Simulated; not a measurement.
## MnO2: single-point calculation (part 3 of 3)

Continued. System: MnO2 (6 atoms in the cell). Method: DFT PBE+U, spin-orbit coupling, plane waves, PAW, Ueff = 1 eV on Mn atom 1 d; Ueff = 1 eV on Mn atom 2 d; cutoff 420 eV, 4×4×7 k-mesh, Gaussian smearing of 0.05 eV. The structure derives from an entry of the Crystallography Open Database. It belongs to a series of runs on one base structure; here: natural orbitals of the symmetric run, filled by rank.

Geometry of the input (Å; fractional positions):
```
4.3960  0.0000  0.0000
0.0000  4.3960  0.0000
0.0000  0.0000  2.8710
Mn 0.0000  0.0000  0.0000
Mn 0.5000  0.5000  0.5000
O  0.3020  0.3020  0.0000
O  0.1980  0.8020  0.5000
O  0.6980  0.6980  0.0000
O  0.8020  0.1980  0.5000
```

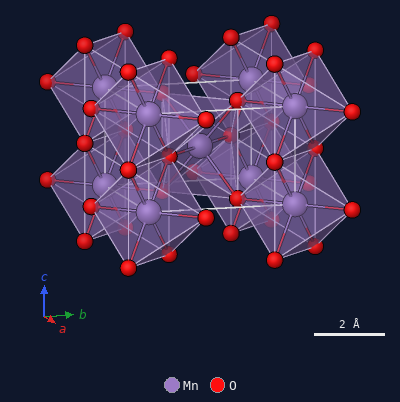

Figure 1. The structure as given in the input (polyhedral view of the cell of the calculation, seen slightly off an axis; polyhedra are completed across the faces of the cell). An atom can appear more than once, as a periodic image.

Output, continued
```
--- Löwdin populations: 6 sites ---
  site symbol       q [e]
     0     Mn     13.5985
     1     Mn     13.5986
     2      O      6.6515
     3      O      6.6515
     4      O      6.6515
     5      O      6.6515
  spilling = 0.003648 (of n_electrons = 54.000000)
--- Occupation matrices: 2 shells (run DFT+U table (all-electron-ortho-atomic); ε = 1.72e-2) ---
  Mn0 d_3D: site group D2h (mmm)
  Mn0 d_3D spinor Tr n = 5.0516  λ = 0.108 0.177 0.196 0.320 0.344 0.468 0.482 0.980 0.984 0.994  [z2 0.73 E1/2g(1.00) | xz 0.50 E1/2g(1.00) | x2-y2 1.00 E1/2g(1.00) | xy 0.73 E1/2g(1.00) | xz 0.50 E1/2g(1.00) | 2× xy 0.37 E1/2g(1.00) | 3× x2-y2 0.33 E1/2g(1.00)]
  specified occupation → Mn0 d_3D spinor: matrix, ‖Δ‖_F = 0.8210, Tr Δ = -2.0016, displaced = 1.0008, d_λ = 0.8203; orbital distance = 0.0392
  Mn1 d_3D: site group D2h (mmm)
  Mn1 d_3D spinor Tr n = 5.0517  λ = 0.108 0.177 0.196 0.320 0.344 0.468 0.482 0.980 0.984 0.994  [z2 0.73 E1/2g(1.00) | xz 0.50 E1/2g(1.00) | x2-y2 1.00 E1/2g(1.00) | xy 0.73 E1/2g(1.00) | xz 0.50 E1/2g(1.00) | 2× xy 0.37 E1/2g(1.00) | 3× x2-y2 0.33 E1/2g(1.00)]
  specified occupation → Mn1 d_3D spinor: matrix, ‖Δ‖_F = 0.8210, Tr Δ = -2.0017, displaced = 1.0008, d_λ = 0.8203; orbital distance = 0.0387
  Tr n, λ and their labels are of the run-group-symmetrised matrices; stabiliser: 8 of 32 elements of G0×{1,Θ} (closed), max defect 2.1e-15 at τ = 3.6e-3
```

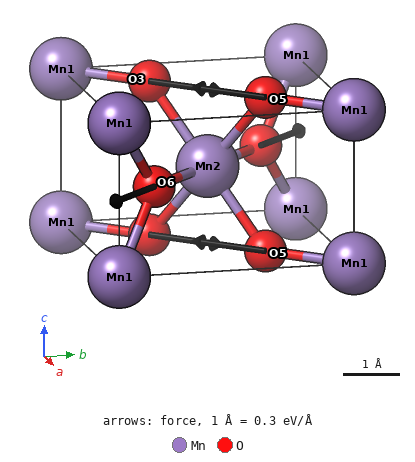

Figure 2. Forces on the atoms as black arrows (ball-and-stick view of the cell of the calculation, seen slightly off an axis; atoms are numbered from 1 in the order of the input). The largest act on all 4 O atoms (0.47 eV/Å). The geometry is not a stationary point of this energy.

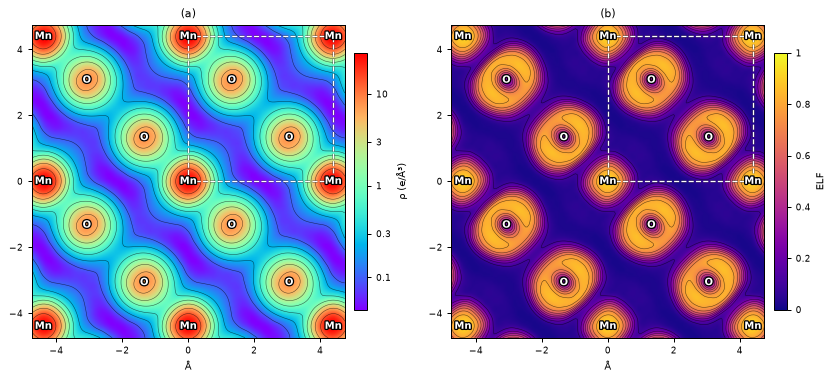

Figure 3. (a) valence pseudo-density; (b) electron localisation function on the (001) plane of the calculation cell. The section cuts through Mn and O sites. Mn–O (1.88 Å): ρ at the midpoint is about 0.81 e/Å³; the ELF is about 0.25 at the midpoint. Away from the nuclei the density in this plane falls to 0.04 e/Å³ at its lowest. The strong features right at Mn lie inside the PAW spheres (semicore, d or f shells) and say nothing about bonding. The plotted fields are those of the smooth pseudo-waves, so they aren't physical inside the PAW spheres.

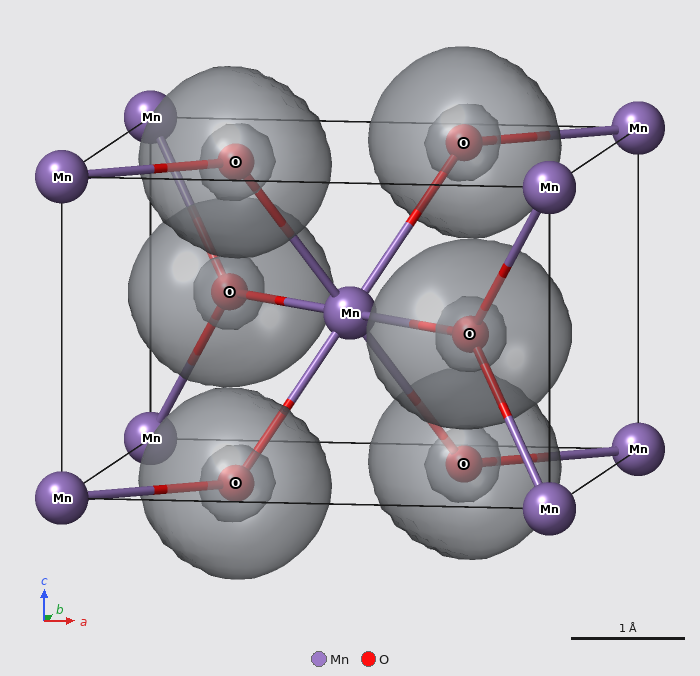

Figure 4. Isosurface of the electron localisation function at 0.65 (grey), seen slightly off an axis. Core shells and regions of very low density are left out. Sticks mark near contacts. The outline is the calculation cell. Profiles from the grid: Mn–O (1.88 Å): the ELF is about 0.25 at the midpoint.

Run time: the run behind this (6 atoms in its input) took 14 s of wall time on 8 threads of Arm Neoverse V2, with a peak memory of 0.99 GiB. Command: `dft run input.yaml --threads 8 --pin off --max-ram 12288MiB --backend cpu --events-out ev --progress --plain --runs-dir out`. The host was shared, so the time is rough. The program was a development build.
